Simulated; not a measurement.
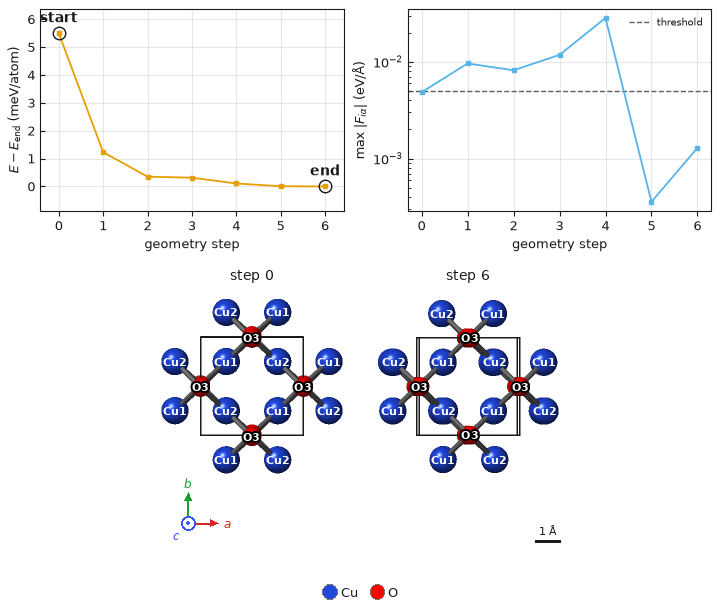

First and last geometry of a relaxation of solid CuO (set up in C2/c), with the history of the run. The picture is a ball-and-stick view of the conventional cell (2 times the calculation's cell), seen along the c axis. Lengths and directions refer to the drawn axes.

Computed with DFT r2SCAN+U, scalar-relativistic, plane waves, PAW. Settings: plane-wave cutoff 500 eV; k-point mesh 12 × 12 × 8; occupations gaussian; smearing width 0.02 eV; U Cu 4.0 eV; collinear spin; cell and atoms relaxed; force threshold 0.005 eV/Å; at most 80 steps.

Read the history and describe the run.

Answer. The run was cut off at its time limit before it had confirmed the relaxation, so the last structure need not be the relaxed one. The largest moves relative to the cell, 0.054 Å, are those of O atoms. Cu stays in place. The volume changes by −2.6 %, with a 4.249 → 4.157 Å (−2.2 %), b 4.061 → 4.021 Å (−1.0 %), c 5.161 → 5.187 Å (+0.5 %), β 92.5° → 90.1°. Near-neighbour distances that change, for instance: Cu–O 1.958 → 1.942 Å. Bond angles that change, for instance: Cu–O–Cu 113.5° → 117.6°, Cu–O–Cu 121.3° → 117.8°. The space group (tolerance 0.01 Å) goes from C2/c (No. 15) to Cccm (No. 66). After 6 geometry steps the energy has fallen by 5.5 meV per atom. The largest force component goes from 0.0048 to 0.0013 eV/Å. Pressure: −3.58 GPa at the start and −0.01 GPa at the end. The run took 47 min on 1 thread of AMD EPYC (Zen 3), on a shared host, peak memory 1.4 GiB.
